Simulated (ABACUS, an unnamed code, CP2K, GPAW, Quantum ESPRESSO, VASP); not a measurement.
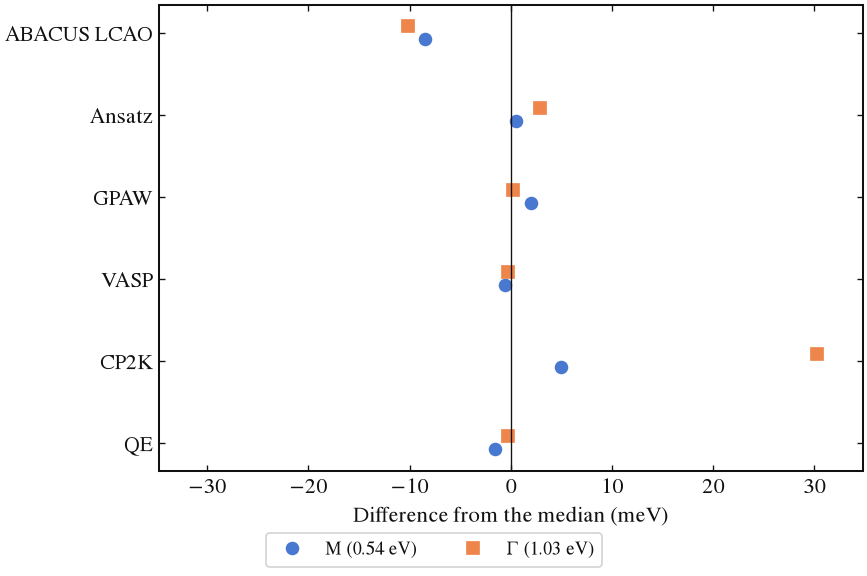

Lowest conduction level at each named k point, counted from the valence-band top at Γ, for ZrSe₂, space group P1 (No. 1), 3 atoms in the cell, atoms moved at random, drawn with an rms of 0.05 Å; a = 3.80 Å, b = 3.80 Å, c = 6.19 Å, α = 90.00°, β = 90.00°, γ = 120.00°. Six programs ran PBE (no spin polarisation, no spin-orbit coupling) on the same cell and 8×8×5 k mesh. The plot shows each result less the median of the plane-wave runs, which the legend gives. In reduced coordinates of the cell that was run, M is (0.5, 0, 0). The smallest gap over all k points computed is less than these values: 0.36 eV in the unnamed code, from the valence top at Γ to the conduction bottom at a point off the named ones.

**How well do the programs agree?**

The plane-wave programs (unnamed code, GPAW, VASP and Quantum ESPRESSO) agree within 4 meV at these points; their potentials differ as well, also in the shells treated as valence.

| program | kind | valence electrons | M (eV) | Γ (eV) |
| --- | --- | --- | --- | --- |
| Quantum ESPRESSO | plane waves | 24 | 0.539 | 1.028 |
| CP2K | local basis | 24 | 0.546 | 1.059 |
| VASP | plane waves | 24 | 0.540 | 1.028 |
| GPAW | plane waves | 24 | 0.543 | 1.029 |
| unnamed code | plane waves | 44 | 0.541 | 1.031 |
| ABACUS LCAO | local basis | 44 | 0.532 | 1.018 |

Settings. SSSP 1.3 efficiency PBE, 748 eV cutoff, Fermi-Dirac smearing of 0.05 eV (Quantum ESPRESSO). POTENTIAL_UZH Zr GTH-PBE-q12, Se GTH-PBE-q6; TZVP-MOLOPT-PBE-GTH basis, Fermi-Dirac smearing of 0.05 eV (CP2K). VASP PAW PBE potentials, release 64 (Zr_sv, Se), 520 eV cutoff, Fermi-Dirac smearing of 0.05 eV (VASP). GPAW PAW data sets (gpaw-data 1.2.1), 600 eV cutoff, Fermi-Dirac smearing of 0.05 eV (GPAW 26.7.0). Unnamed-code PAW, 420 eV cutoff, Fermi-Dirac smearing of 0.05 eV (unnamed code). PseudoDojo NC SR 0.4.1 PBE standard, DZP LCAO (the cutoffs set its grid) basis, Fermi-Dirac smearing of 0.05 eV (ABACUS 3.10.1).

Spin-orbit coupling is left out, which matters for Se. LDA, GGA and most meta-GGA functionals understate gaps. CP2K and ABACUS LCAO: the basis of atomic orbitals isn't converged, which shifts gaps and empty levels. ABACUS LCAO: the atomic orbitals were generated for these runs and aren't a published set.

Run times:

- unnamed code: 19 s of wall time on 1 thread of an Intel Xeon at 2.3 GHz, started by `dft run input.yaml --threads 1 --pin off --max-ram 3584MiB --backend cpu --events-out ev --progress --plain --runs-dir out`.
- GPAW: on 1 thread of an Intel Xeon 6975P-C (Granite Rapids), started by `OMP_NUM_THREADS=1 python run.py`.
- VASP: on 1 core of an AMD EPYC 9R45 (Zen 5), started by `mpirun -np 1 vasp_std > vasp.out`.
- Quantum ESPRESSO: on 1 thread of an Intel Xeon Platinum 8375C (Ice Lake), started by `OMP_NUM_THREADS=1 pw.x -in pw.in > pw.out`.
- CP2K: on 1 thread of an Intel Xeon Platinum 8488C (Sapphire Rapids), started by `OMP_NUM_THREADS=1 cp2k.psmp -i zrse2_scf.inp -o zrse2_scf.out`.
- ABACUS: on 4 cores (one MPI rank each) of an AMD EPYC 7B13 (Zen 3), started by `OMP_NUM_THREADS=1 mpirun -np 4 abacus > log`.

Time is that of a single run on a shared host, so it is rough. A run may also have computed things that aren't shown. The unnamed code was a development build. Quantum ESPRESSO was version 7.5.
